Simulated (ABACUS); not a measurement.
Input of the run:

INPUT:
```
INPUT_PARAMETERS
suffix              SnS
calculation         nscf
basis_type          pw
pseudo_dir          ./
symmetry            -1
dft_functional      pbesol
ecutwfc             73.0
pseudo_rcut         10
nspin               1
nbands              30
ks_solver           dav
smearing_method     fd
smearing_sigma      0.00367493
scf_thr             1e-08
scf_nmax            100
mixing_type         broyden
mixing_beta         0.7
init_chg            file
pw_diag_thr         1e-07
out_band            1
kpar                4
```

STRU:
```
ATOMIC_SPECIES
Sn 118.7100 Sn_ONCV_PBE-1.2.upf
S 32.0600 S_ONCV_PBE-1.2.upf

LATTICE_CONSTANT
1.8897261246

LATTICE_VECTORS
2.0740000000 -5.7400000000 0.0000000000
2.0740000000 5.7400000000 0.0000000000
0.0000000000 0.0000000000 4.1770000000

ATOMIC_POSITIONS
Direct

Sn
0.0
2
0.1200000000 0.8800000000 0.7500000000 1 1 1
0.8800000000 0.1200000000 0.2500000000 1 1 1

S
0.0
2
0.3490000000 0.6510000000 0.7500000000 1 1 1
0.6510000000 0.3490000000 0.2500000000 1 1 1
```

KPT:
```
K_POINTS
14
Line
0.00000000 0.00000000 0.00000000 10 // G
0.28263877 0.28263877 0.00000000 10 // X
0.00000000 0.50000000 0.00000000 10 // S
0.00000000 0.50000000 0.50000000 10 // R
0.28263877 0.28263877 0.50000000 10 // A
0.00000000 0.00000000 0.50000000 10 // Z
0.00000000 0.00000000 0.00000000 10 // G
-0.50000000 0.50000000 0.00000000 10 // Y
-0.28263877 0.71736123 0.00000000 10 // X1
-0.28263877 0.71736123 0.50000000 10 // A1
-0.50000000 0.50000000 0.50000000 10 // T
-0.50000000 0.50000000 0.00000000 1 // Y
0.00000000 0.00000000 0.50000000 10 // Z
-0.50000000 0.50000000 0.50000000 1 // T
```

System: SnS, space group Cmcm (No. 63), 4 atoms in the primitive cell.

Computed with ABACUS 3.10.1: PBEsol, SG15 ONCV 1.2 PBE, no spin polarisation, no spin-orbit coupling, 993 eV cutoff, Fermi-Dirac smearing of 0.05 eV.

What does the calculation give for the electronic structure? The path is Γ–X–S–R–A–Z–Γ–Y–X1–A1–T–Y|Z–T.

A semiconductor. The gap along this path is 0.53 eV, from the valence-band top between T and Y to the conduction-band bottom at Y; the smallest direct gap, between T and Y, is only slightly larger at 0.57 eV. At X the top valence band lies only 0.02 eV lower. The top valence band spans 2.5 eV and the lowest conduction band 3.2 eV. The direct gaps are 1.15 eV at Y, 4.23 eV at A1 and 4.26 eV at Γ.

The density is read from an earlier self-consistent run, whose mesh may be coarse. The potentials were made for another functional. The cell was measured hot, at 905 K. Spin-orbit coupling is left out, which matters for Sn. LDA, GGA and most meta-GGA functionals understate gaps. Measurements of this composition are mostly on another form, of space group No. 62. In reduced coordinates of the cell that was run, X is (0.283, 0.283, 0), S is (0, 0.5, 0), R is (0, 0.5, 0.5), A is (0.283, 0.283, 0.5), Z is (0, 0, 0.5), Y is (−0.5, 0.5, 0), X1 is (−0.283, 0.717, 0), A1 is (−0.283, 0.717, 0.5) and T is (−0.5, 0.5, 0.5).

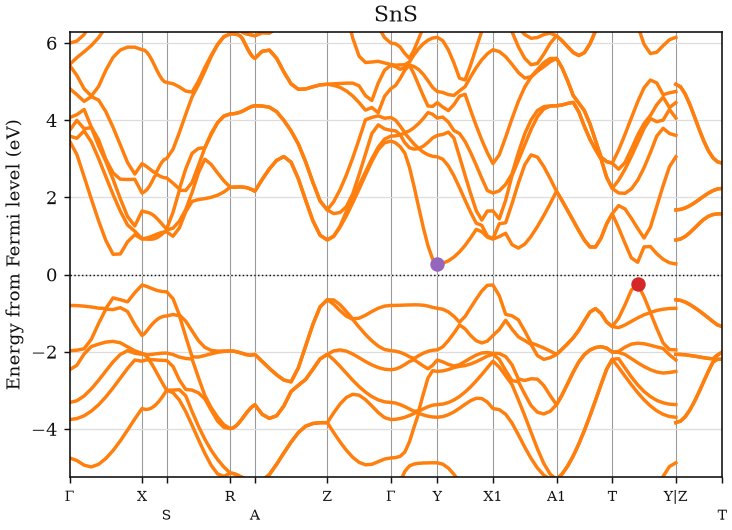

Band structure. Energies are counted from the Fermi level.

The ABACUS run behind this (4 atoms in its input, one SCF iteration) needed 46 s (wall time) on 4 MPI ranks of Intel Xeon Platinum 8488C (Sapphire Rapids). Command: `OMP_NUM_THREADS=1 mpirun -np 4 abacus > log`. The host was shared with other jobs, which can slow a run.
